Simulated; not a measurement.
# Single-point calculation, with input and output: AlN

AlN (Cmc2₁, 4 atoms in the cell), computed with DFT, PBEsol, plane waves, PAW, spin-polarised.

The structure derives from an entry of the Crystallography Open Database. Figures and captions count atoms from 1; the log counts them from 0 in places.

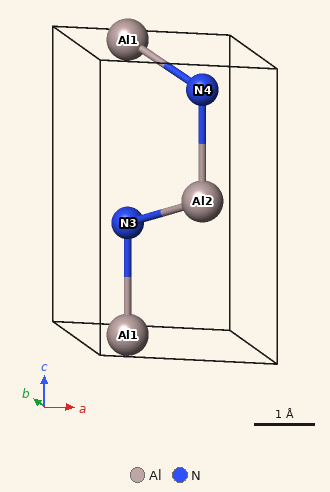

**Figure 1.** The input geometry (ball-and-stick view of the reduced cell, seen slightly off an axis; atoms are numbered from 1 in the order of the input). An atom can appear more than once, as a periodic image.

Input
```yaml
crystal:
  lattice:
    - [3.0758056077, 0.0, 7.5218e-06]
    - [0.0, 5.0477112833, 0.0]
    - [1.5379093959, 0.0, 2.6988416764]
  atoms:
    - { symbol: Al, position: [0.3337254472, -0.003187947, 0.3325497823], spin: 2.0 }
    - { symbol: Al, position: [0.6662745528, 0.496812053, 0.6674502177], spin: 3.0 }
    - { symbol: "N", position: [0.3345786083, 0.618187947, 0.330845144], spin: 1.0 }
    - { symbol: "N", position: [0.6654213917, 0.118187947, 0.669154856], spin: 2.0 }
basis:
  ecutwfc: 420
kpoints:
  mp_grid: { grid: [9, 5, 10], shift: [0.5, 0.5, 0.5] }
hamiltonian:
  xc: pbesol
scf:
  occupations: { method: gaussian, width: 0.02 }
output:
  forces: true
  eigenvalues: true
  stress: true
magnetization:
  spin_polarized: true
```

Run on 4 threads of Arm Neoverse V1, 24 GiB of memory available, shared host.

Launch command:
```bash
dft run input.yaml --threads 4 --pin off --max-ram 10240MiB --backend cpu --events-out ev --progress --plain --runs-dir out
```

What the program printed
```
Warning: the atoms were moved onto the symmetric positions of the space group found under crystal.symmetry.tolerance 1.0e-5 (fractional; no operation is sought that the atoms, as they stand in a round, miss by more than twice it, and no atom is moved by as much as it), and the run uses the moved positions. Before a round's move an operation carried an atom to 7.26e-6 Å from where it should land, the largest such distance. Atom 2 (counting from 0) moved farthest, by 3.63e-6 Å; the longest move in fractions of the cell, of whichever atom, is 0.11 of the tolerance, in 1 round. To run the atoms as typed, lower crystal.symmetry.tolerance until the operations that they miss are no longer found, or set crystal.symmetry.detect: false (a key that needs symmetry detection or time reversal refuses this as the deck is read). The positions used, in the order of the run's atom list: position: [0.33372510885, -0.003187947, 0.3325497823]; position: [0.66627489115, 0.496812053, 0.6674502177]; position: [0.33457742800000007, 0.618187947, 0.330845144]; position: [0.665422572, 0.118187947, 0.669154856]; The lattice was moved too: crystal.lattice misses the space group found at crystal.symmetry.tolerance 1.0e-5 in a digit that the deck types, which is why this is a warning: making the lattice exact moves one of its numbers by a whole unit of that number's last typed decimal, or more. The operation that it misses by the most changes a squared length by the fraction 9.78e-6. The run uses the lattice that is a stretch of the typed one, with no rotation, onto the one that keeps every operation to a double's rounding (on a very oblique basis the stretch itself rounds by more); the deck's lattice vector that moved farthest moved by 7.59e-6 Å. To run the lattice as typed, set crystal.symmetry.tolerance under 9.77e-6, the least fraction by which an operation that the lattice misses changes a squared length (the same key also sets how far an atom may lie from its image, so lowering it can lose operations that the atoms keep only within it), or set crystal.symmetry.detect: false, as for the atoms. crystal.lattice made exact, in Å and degrees: [[3.075805607709197, 1.6691773428417647e-21, 4.493540762551985e-9], [2.739290573589575e-21, 5.0477112833, -1.0034285580095842e-26], [1.5379027999117818, 8.345868838047834e-22, 2.6988379177548207]]. Pasted over the deck's crystal.lattice, beside positions in fractional coordinates, it runs the same cell (given as lengths and angles, that cell in the form's own orientation, a rigid turn of the misfit's size from the one run here, for which a checkpoint.post_process_only pass over this run's state can be refused: where this run relaxes nothing, give such a pass this deck's own crystal.lattice, as typed; behind a relaxation, as crystal.lattice, the state's own cell, identity.cell in its checkpoint.json), and a matrix so pasted ends this notice, except on a very skew basis of the lattice, where the rounding of the pasted numbers themselves can read as a misfit: the cell is then moved again, and that move is told again. The lattice as run is in this notice's lattice.as_run_ang field (Run.prep()["deck_notices"] in Python, the deck_notice line of an events file, deck_notices of dft run --dry-run=json, or deck_notices in record.json in the deck's checkpoint.write directory).
Warning: crystal.symmetry: narrowed to the stabiliser of the k-point mesh — unitary ops 2 → 1; excluded 1 operation that carries a point of the 9×5×10 mesh (shift [0.5, 0.5, 0.5]) off the mesh (the run samples exactly the mesh kpoints.mp_grid names, as under crystal.symmetry.detect: false, and its converged state has the mesh's symmetry, not the crystal's; ε∞, the Born charges and the force constants of a linear response (`dielectric:` by the response, `phonons.method: dfpt`) are averaged over those of the crystal's operations that the state keeps within a tolerance, where `mesh_tensors`, `unaveraged_element` or `gamma_mean_max_change_ev_ang2` stands beside them; a row that `dielectric.field_direction` solves alone is averaged likewise, with nothing beside; a Γ-centred mesh of equal divisions is mapped onto itself by every operation and keeps the whole group, as does a half-shifted one under kpoints.further_shifts: images)
Engine: dft, aarch64-unknown-linux-gnu
Pseudopotentials: kind: paw
Pseudopotential: Al, paw, valence charge 3, recommended cutoff 420 eV (normal), Al.paw
Pseudopotential: N, paw, valence charge 5, recommended cutoff 420 eV (normal), N.paw
Functional definition: PBEsol
  exchange = pbesol_x
  correlation = pbesol_c
Crystal: 4 atoms, lattice volume = 41.902 Å³
Basis set: ecut = 420 eV, 817 PW (Γ), exchange–correlation on 48×72×48 points (8 copies of the dense FFT grid, shifted against one another)
Bands: 16, of which v1, the nominal top of the filled ones, is band 8 counted from 1 (7 counted from 0)
Symmetry: 1 space group operations
k-points: 225 of 450 (time reversal used)
Non-local potential: Al, projectors of the file, l = 0: 2, l = 1: 2, l = 2: 1
Non-local potential: N, projectors of the file, l = 0: 2, l = 1: 2, l = 2: 1
PAW form: soft (Blöchl's): semilocal exchange-correlation on the pseudo side does not see the compensation charge
PAW frozen core: Al, regenerated for the run's functional, and the local potential with it (the file was generated under x = pbe(κ = 0.804, μ = 0.2195149727645171), c = pbe(β = 0.06672455060314922))
PAW frozen core: N, regenerated for the run's functional, and the local potential with it (the file was generated under x = pbe(κ = 0.804, μ = 0.2195149727645171), c = pbe(β = 0.06672455060314922))
PAW one-centre angular grid: Al, 110 points (default); XC on 64 Gauss nodes
PAW one-centre angular grid: N, 110 points (default); XC on 64 Gauss nodes
Initial density: superposition of atomic densities (chi_scale 0.1, normalization cell, long waves kept (reshape's long-wave potential 0.00 eV rms))
Starting moments: Σ|m| = 8 μB on 4 of 4 sites
Initial wavefunctions: pseudopotential atomic-orbital guess
Functional: x = pbesol(κ = 0.804, μ = 0.12345679012345678), c = pbesol(β = 0.046)
SCF iter   1: F=—  HF=-1809.346424 eV  |F-HF|=—  |Δ(HF+E_count)|=         —  Δρ=1.68e-1 (↑9.74e-2 ↓1.68e-1)  dr2=9.35e0  dr2_m=5.49e0  M=0.000 μB ∫|m|=0.251 μB  β_m=0.30  ethr=3.10e-3  ⟨swp⟩=6.5  Hψ=41169  notcnv=0
preconditioner: auto → none  [insulator: Δε(μ)=2.858 eV  Ē_g=16.522 eV  σ=0.020 eV  W_gap=1.00  n_scr=2 (ndim 8)  ℏωp=22.9 eV  f_vac=0.000  D(μ)=0.00/eV (n_scr^D=0)  ε∞_Penn≈2.9]
SCF iter   2: F=—  HF=-1809.403692 eV  |F-HF|=—  |Δ(HF+E_count)|=   5.73e-2  Δρ=9.17e-2 (↑8.35e-2 ↓9.17e-2)  dr2=6.98e-1  dr2_m=2.76e0  M=0.000 μB ∫|m|=0.217 μB  β_m=0.30  ethr=3.10e-3  ⟨swp⟩=2.6  Hψ=17523  notcnv=0  defer=1009
SCF iter   3: F=—  HF=-1810.610541 eV  |F-HF|=—  |Δ(HF+E_count)|=    1.21e0  Δρ=6.35e-2 (↑6.35e-2 ↓5.91e-2)  dr2=1.73e-1  dr2_m=1.36e0  M=0.000 μB ∫|m|=0.178 μB  β_m=0.30  ethr=3.10e-3  ⟨swp⟩=2.6  Hψ=11733  notcnv=0  defer=1009
SCF iter   4: F=—  HF=-1811.255477 eV  |F-HF|=—  |Δ(HF+E_count)|=   6.45e-1  Δρ=4.11e-2 (↑4.09e-2 ↓4.11e-2)  dr2=1.04e-3  dr2_m=6.45e-1  M=0.000 μB ∫|m|=0.142 μB  β_m=0.30  ethr=1.08e-3  ⟨swp⟩=2.2  Hψ=9580  notcnv=0  defer=1011
SCF iter   5: F=—  HF=-1811.584496 eV  |F-HF|=—  |Δ(HF+E_count)|=   3.29e-1  Δρ=2.88e-2 (↑2.88e-2 ↓2.86e-2)  dr2=2.84e-4  dr2_m=3.16e-1  M=0.000 μB ∫|m|=0.110 μB  β_m=0.30  ethr=6.49e-6  ⟨swp⟩=2.1  Hψ=12572  notcnv=0  defer=1011
SCF iter   6: F=—  HF=-1811.746219 eV  |F-HF|=—  |Δ(HF+E_count)|=   1.62e-1  Δρ=2.02e-2 (↑2.02e-2 ↓2.01e-2)  dr2=6.19e-5  dr2_m=1.55e-1  M=0.000 μB ∫|m|=0.086 μB  β_m=0.30  ethr=1.78e-6  ⟨swp⟩=2.0  Hψ=12556  notcnv=0  defer=1011
Mixer restart at iter 6: flushing history
spin-set hold released at iteration 6 (site moments contracting): the magnetisation degrees of freedom join the quasi-Newton model from the next iteration; the mixer history was flushed
SCF iter   7: F=—  HF=-1811.825945 eV  |F-HF|=—  |Δ(HF+E_count)|=   7.97e-2  Δρ=1.42e-2 (↑1.42e-2 ↓1.41e-2)  dr2=4.62e-5  dr2_m=7.67e-2  M=0.000 μB ∫|m|=0.068 μB  β_m=0.65  ethr=3.87e-7  ⟨swp⟩=2.0  Hψ=13205  notcnv=0  defer=1013
SCF iter   8: F=—  HF=-1811.905160 eV  |F-HF|=—  |Δ(HF+E_count)|=   7.92e-2  Δρ=9.89e-4 (↑9.89e-4 ↓6.93e-4)  dr2=8.60e-5  dr2_m=2.60e-4  M=0.000 μB ∫|m|=0.013 μB  β_m=0.82  ethr=2.89e-7  ⟨swp⟩=3.0  Hψ=15697  notcnv=0  defer=1013
SCF iter   9: F=—  HF=-1811.905435 eV  |F-HF|=—  |Δ(HF+E_count)|=   2.75e-4  Δρ=6.72e-4 (↑2.40e-4 ↓6.72e-4)  dr2=2.61e-4  dr2_m=3.89e-5  M=0.000 μB ∫|m|=0.005 μB  β_m=0.75  ethr=2.89e-7  ⟨swp⟩=2.3  Hψ=11792  notcnv=0  defer=1014
SCF iter  10: F=—  HF=-1811.905404 eV  |F-HF|=—  |Δ(HF+E_count)|=   3.17e-5  Δρ=3.68e-4 (↑3.68e-4 ↓5.73e-5)  dr2=6.69e-5  dr2_m=1.26e-5  M=0.000 μB ∫|m|=0.003 μB  β_m=0.69  ethr=2.89e-7  ⟨swp⟩=2.0  Hψ=10140  notcnv=0  defer=1014
SCF iter  11: F=—  HF=-1811.905763 eV  |F-HF|=—  |Δ(HF+E_count)|=   3.59e-4  Δρ=1.41e-4 (↑1.41e-4 ↓1.36e-4)  dr2=2.21e-5  dr2_m=2.11e-6  M=0.000 μB ∫|m|=0.001 μB  β_m=0.51  ethr=2.89e-7  ⟨swp⟩=2.2  Hψ=8786  notcnv=0  defer=1014
SCF iter  12: F=—  HF=-1811.905758 eV  |F-HF|=—  |Δ(HF+E_count)|=   4.53e-6  Δρ=3.40e-5 (↑3.40e-5 ↓2.52e-5)  dr2=8.50e-7  dr2_m=1.37e-7  M=0.000 μB ∫|m|=0.000 μB  β_m=0.75  ethr=1.38e-7  ⟨swp⟩=2.5  Hψ=9399  notcnv=0  defer=1014
SCF iter  13: F=—  HF=-1811.905758 eV  |F-HF|=—  |Δ(HF+E_count)|=   1.29e-7  Δρ=5.12e-6 (↑5.12e-6 ↓3.37e-6)  dr2=1.73e-8  dr2_m=2.60e-9  M=0.000 μB ∫|m|=0.000 μB  β_m=0.74  ethr=6.25e-10  ⟨swp⟩=7.8  Hψ=36181  notcnv=0
SCF iter  14: F=—  HF=-1811.905758 eV  |F-HF|=—  |Δ(HF+E_count)|=   2.88e-9  Δρ=5.53e-7 (↑5.40e-7 ↓5.53e-7)  dr2=3.09e-10  dr2_m=4.84e-11  M=0.000 μB ∫|m|=0.000 μB  β_m=0.80  ethr=1.08e-10  ⟨swp⟩=3.0  Hψ=16185  notcnv=0
SCF iter  15: F=-1811.905758 eV  HF=-1811.905758 eV  |F-HF|=1.82e-10  |Δ(HF+E_count)|=  6.43e-11  Δρ=2.31e-7 (↑2.31e-7 ↓1.76e-7)  dr2=2.16e-10  dr2_m=3.90e-12  M=0.000 μB ∫|m|=0.000 μB  ethr=1.93e-12  ⟨swp⟩=2.0  Hψ=12600  notcnv=0
SCF 1 converged in 15 iterations: F = -1811.905758 eV  dr2 = 2.16e-10
  greatest PAW one-centre occupation: 0.785 electrons in one spin orbital (limit 2), on the N atom at site 2 (counted from 0), in its partial waves of l = 0
```

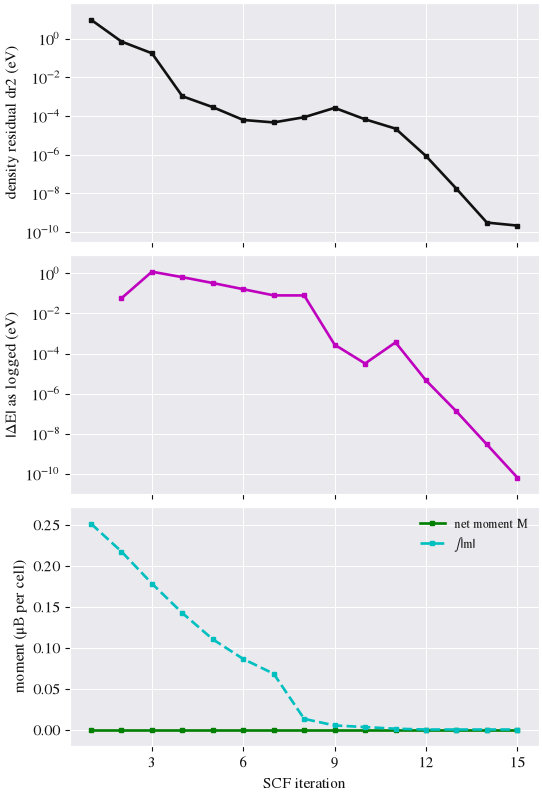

**Figure 2.** Convergence of the self-consistent field: density residual dr2, size of the energy change and magnetic moment against the SCF iteration. The residual comes down, with one marked jump up, by a factor of about 3, at step 9. The net moment stays at 0.0 μB per cell, and ∫|m| falls to zero.

```
WARN: the starting moments were not kept: the SCF closed with an absolute magnetisation of 1.4e-6 μB, where they sum to 8 μB in size (4 sites). That is at most 0.1 of that sum. Measured as dr2_m measures the in/out step, that magnetisation stands 4.5e-13 eV from none, at or under the dr2_threshold of 1.0e-7 eV: it is no larger than a step whose dr2_m would equal this threshold. The system may hold no moment; this SCF shows only that its start led to no more than that. To try another start: raise the starting moments (crystal.atoms[].spin, magnetization.per_species, magnetization.initial_magnetization, or on a non-collinear deck that types none of these the spinor_matrix: blocks that start its atoms; where the total moment is fixed, keep their sum and leave initial_magnetization as it is; typed ones take the place of any that the run laid by itself, positive ones on a crystal's lanthanoids without a Hubbard term where scf.initial_density.shell_occupations: [] is typed) or, if the notice of its spin-set hold's release reads "site moments contracting" or "site moments show no strong build", lengthen the hold (scf.mixing.spin_hold: { on: { confirm: 4 } }). Each may lead to a state that holds a moment. A second SCF, from the converged charge density, with the starting moments and any scf.initial_density.shell_occupations laid on it anew, would have followed, and was not run: the deck does not ask for one (magnetization.retry_lost_moments is false, the default). To let it run, set magnetization.retry_lost_moments: true and run the deck again, where that key's refused combinations let it; where memory then withholds it, that run's warning says so.
SCF converged after 15 iterations
Magnetization: 0.0000 μB (8.0000 up, 8.0000 down)
Absolute magnetization: 0.0000 μB (∫|ρ↑−ρ↓|, with the PAW one-centre terms)
Spin contamination: 0.0000 ħ² per cell (⟨S²⟩ above its minimum at these occupations)
Per-site moments (μB) at R_I (Å): [(1.0087005338981797e-7, 0.7789347913608468), (-6.292620336144713e-9, 0.7789347913608469), (-2.623793325244668e-7, 0.7789347913608469), (-2.8370297298870944e-7, 0.7789347913608468)]
Free energy (F): -1811.905758 eV
Harris-Foulkes:  -1811.905758 eV  (|F-HF|=1.82e-10)
Internal energy: -1811.905758 eV  (E = F + TS)
E sigma→0 (E₀):  -1811.905758 eV
Fermi energy:    9.144056 eV
--- Per-component energies (eV) ---
  E_band       = 28.326178
  E_kinetic    = 317.376589
  E_local      = -446.244205  (includes V_loc(G=0)·N_el)
  E_nonlocal   = 111.284059
  E_hartree    = 153.682864
  E_xc         = -201.338501
  E_vxc        = -214.872940  (∫ρ·V_xc dr)
  E_paw        = -1155.474944  (= ΣΔE_a)
  E_vpaw       = -46.583200  (= ΣTr[D̂ρ^β])
  E_aug_tail   = 0.000189  (compensation charges beyond the density's cutoff)
  E_ewald      = -591.286286
  E_core_change = 0.094476  (= ΣΔE_core)
  E_smearing   = -0.000000  (= −TS)
  E_closure    = 0.000000  (closes the sum)
  Σ components = -1811.905758   (vs F -1811.905758, Δ=0.00e0)
--- Forces (eV/Å), atoms counted from 1 ---
  atom   1  Al     0.00000815     0.00006866     0.00005279
  atom   2  Al    -0.00000816     0.00005276    -0.00005286
  atom   3  N      0.00000456    -0.00007224    -0.00017709
  atom   4  N     -0.00000457    -0.00003378     0.00017721
  max |Σ_I F_I| component: 1.54e-5 eV/Å
--- Stress (GPa, compression-positive) ---
        3.283462      -0.000000      -0.000258
       -0.000000      -3.500822      -0.000001
       -0.000258      -0.000001       0.000210
  P = ⅓ Tr σ = -0.0724 GPa (-0.724 kbar)
--- Band table (eV; the first three rows and the last of 450) ---
  k-point 0 ↑: bands = ["-8.0420", "-6.0746", "1.0954", "6.0991", "6.1962", "6.5216", "6.7882", "6.8395", "11.4486", "13.8920", "17.1449", "17.9627", "18.2511", "19.3661", "19.9189", "20.0218"]
  k-point 1 ↑: bands = ["-7.8597", "-5.9652", "1.3031", "5.3144", "5.6499", "6.1574", "6.7368", "6.7816", "12.1072", "14.5788", "16.4182", "16.9168", "18.8833", "19.0707", "19.5776", "20.2283"]
  k-point 2 ↑: bands = ["-7.4489", "-5.7439", "1.7688", "3.9748", "4.6401", "5.7115", "6.5414", "6.6333", "12.9775", "14.9410", "15.2320", "16.5822", "18.3682", "19.0007", "19.3689", "20.2598"]
  k-point 224 ↓: bands = ["-5.7318", "-5.7318", "1.4641", "1.4641", "5.2709", "5.2709", "5.7598", "5.7599", "12.2238", "12.2238", "16.1566", "16.1566", "18.4514", "18.4514", "20.1989", "20.1989"]
```

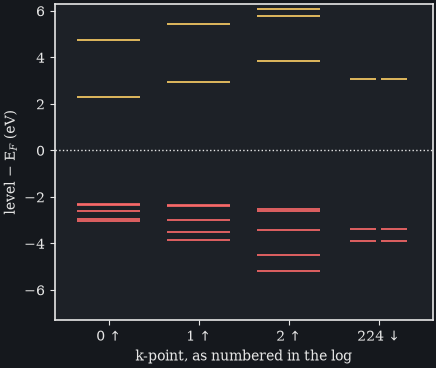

**Figure 3.** Kohn–Sham levels near the Fermi level (dotted) at the few k-points that the log prints; levels within 0.02 eV of each other stand side by side. Among these points the highest filled and lowest empty levels are 4.61 eV apart, which is the gap on the mesh.

Summary

| quantity | value |
| --- | --- |
| outcome | converged |
| space group (tolerance 0.01 Å) | Cmc2₁ (36) |
| electrons treated | 16 |
| free energy | −1811.9058 eV |
| Fermi energy | 9.144 eV |
| gap on the k-point mesh | 4.61 eV |
| net moment of the cell | 0.00 μB |
| integrated absolute moment | 0.00 μB |
| pressure | −0.07 GPa |
| largest force (length of the vector) | under 0.001 eV/Å |
| wall time | 13 s (CPU time 51 s) |
| peak memory | 0.56 GiB |

Settings noted for this run: magnetization set to {"spin_polarized": true}; kpoints.mp_grid.shift set to [0.5, 0.5, 0.5]. Warnings of the run: starting moments were lost or changed; the structure was made exactly symmetric; the k-point mesh lowers the symmetry that the run can use.
